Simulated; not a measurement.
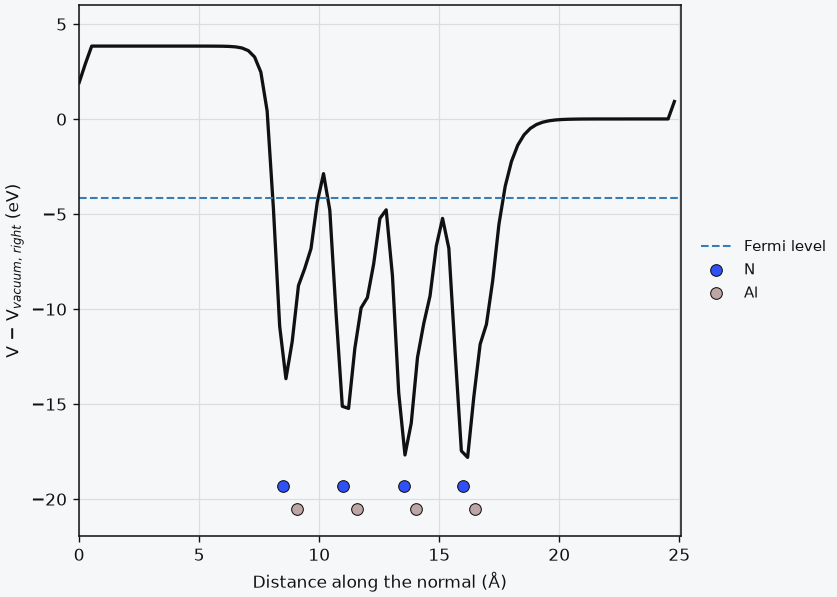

Plane-averaged electrostatic potential energy of an electron across the slab; circles at the bottom mark the heights of the atoms (positions after relaxation). System: a (001) slab cut from AlN (P6_3mc), ended by Al above and N below, 8 atoms in the cell. Computed with an electronic-structure code: DFT r2SCAN, scalar-relativistic, plane waves, PAW, no spin polarisation, 9×9×1 k mesh, 500 eV cutoff, Gaussian smearing of 0.05 eV.

The work function is 4.15 eV at the right face and 7.99 eV at the left. The vacuum level is 3.84 eV higher at the left than at the right, so the slab carries a dipole along its normal; the ramp in the vacuum, at or near the edge of the plot, is the dipole correction that keeps each side flat. The outermost atoms are 8.0 Å apart, which leaves 17.1 Å of vacuum in a cell 25.1 Å high.

Cost: a run of the r2SCAN relaxation behind this (8 atoms in its input) needed 18 s (wall time) on 2 threads of AMD EPYC 9R45 (Zen 5), with a peak memory of 0.93 GiB. The host was shared, so the time is rough. The program was a development build.
